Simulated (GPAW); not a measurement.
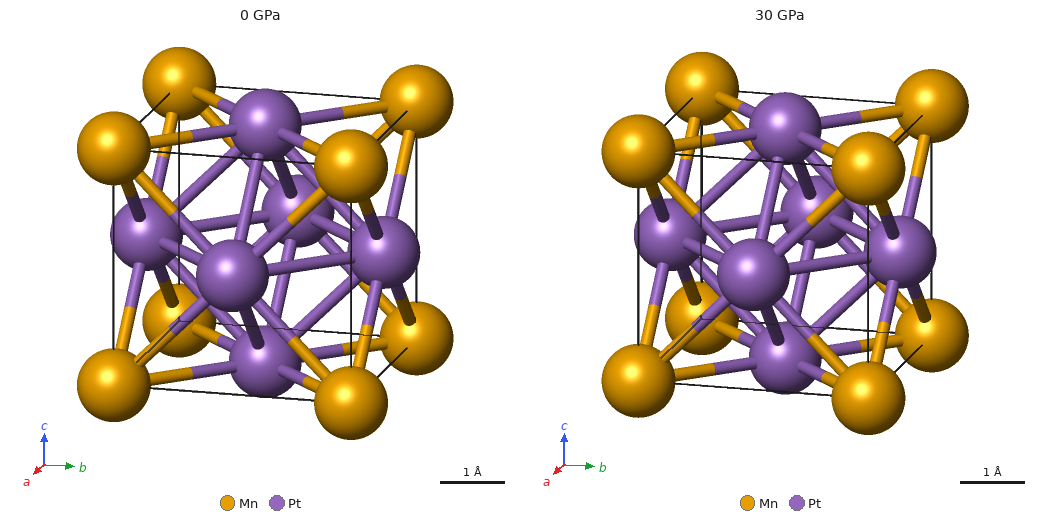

MnPt₃, Cu₃Au (L1₂) type, space group Pm-3m (No. 221), relaxed (cell and atoms) under a series of hydrostatic pressures; the conventional cell is drawn at the lowest and the highest, to one scale (sticks follow a distance rule). The start was a structure as deposited in the Crystallography Open Database.

Alike in all runs: GPAW 26.7.0; functional PBEsol; potentials PAW data sets generated in the run's folder for this functional; cutoff 600 eV; k mesh 5 × 5 × 5 on the run's cell of 4 atoms; occupations fermi-dirac, width 0.05 eV; collinear spin, ferromagnetic start; no spin-orbit coupling.

| pressure (GPa) | volume (Å³/atom) | a (Å) | moment (μB/atom) |
| --- | --- | --- | --- |
| 0.2 | 14.524 | 3.873 | 1.02 |
| 2.0 | 14.416 | 3.863 | 1.01 |
| 5.0 | 14.253 | 3.849 | 1.01 |
| 9.9 | ? | ? | ? |
| 20.0 | 13.574 | 3.787 | 0.99 |
| 30.0 | 13.215 | 3.753 | 0.99 |

Q: What equation of state do the given rows imply, and what volume does it predict for the missing row?

A: The fit gives V0 = 14.53 Å³/atom, B0 = 243 GPa and B0′ = 5.5, which puts the volume at 9.9 GPa at 14.01 Å³/atom. The run gave volume 14.007 Å³/atom; a 3.827 Å; moment 1.00 μB/atom.

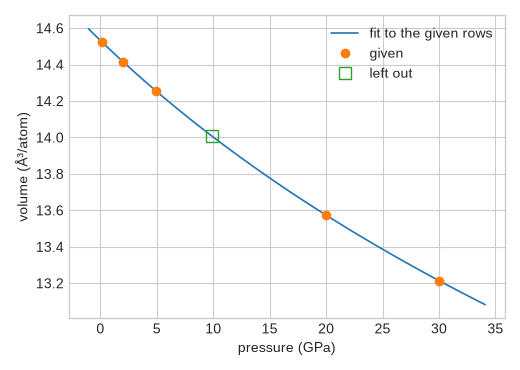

Volume against pressure, with the fit. The structure was kept in its own symmetry, so a change to another phase within this range wouldn't be seen.

Caveat: each step starts from the last one's moments, so a moment once lost doesn't come back; later steps reuse the first step's grids; a cell with one magnetic atom can't hold antiferromagnetic order, which such compounds often take; spin-orbit coupling is left out, which matters for Pt, if less for volumes and forces than for levels.

Time and hardware: 6 timed runs behind this (PBEsol cell relaxation; inputs of 4 atoms) needed 3.1 to 5 min of wall time each (median 4 min), on one thread of Arm Neoverse V1. The hosts were shared with other jobs, which can slow a run.
